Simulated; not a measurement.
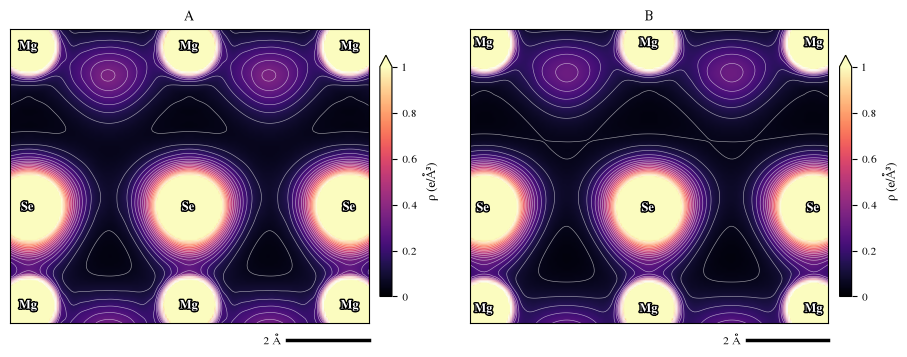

MgSe. The valence charge density (pseudo) of two cells that differ in size, on the (100) plane of each (indices in the axes of the calculation cell), at one length scale and on one colour scale; one has 21.7 and the other 23.5 Å³ an atom.

Theory: DFT LDA, scalar-relativistic, plane waves, PAW.

The larger cell:

```yaml
crystal:
  lattice:
    - [4.06661, 0.00000, 0.00000]
    - [-2.03331, 3.52179, 0.00000]
    - [0.00000, 0.00000, 6.54953]
  atoms:
    - { symbol: Mg, position: [0.66667, 0.33333, 0.49788] }
    - { symbol: Mg, position: [0.33333, 0.66667, 0.99788] }
    - { symbol: Se, position: [0.66667, 0.33333, 0.87712] }
    - { symbol: Se, position: [0.33333, 0.66667, 0.37712] }
```

The smaller cell: a = 3.962 Å, b = 3.962 Å, c = 6.382 Å, α = 90.00°, β = 90.00°, γ = 120.00°.

> Which is the denser cell? Describe the effect of the change.

Panel A is the smaller cell, by 7 % in volume. From the larger cell to the smaller, Mg–Se goes from 2.48 to 2.42 Å, and the density at its midpoint from 0.38 to 0.42 e/Å³; the pressure goes from 4.5 to 11 GPa; the Kohn–Sham gap goes from 2.9 eV to 3.3 eV.

Cost: of two timed runs behind this (LDA single point; inputs of 4 atoms), the shorter took 6.9 s of wall time and the longer 8 s, on one thread of Intel Xeon Platinum 8259CL (Skylake/Cascade Lake). The hosts were shared, so the times are rough. The program was a development build.
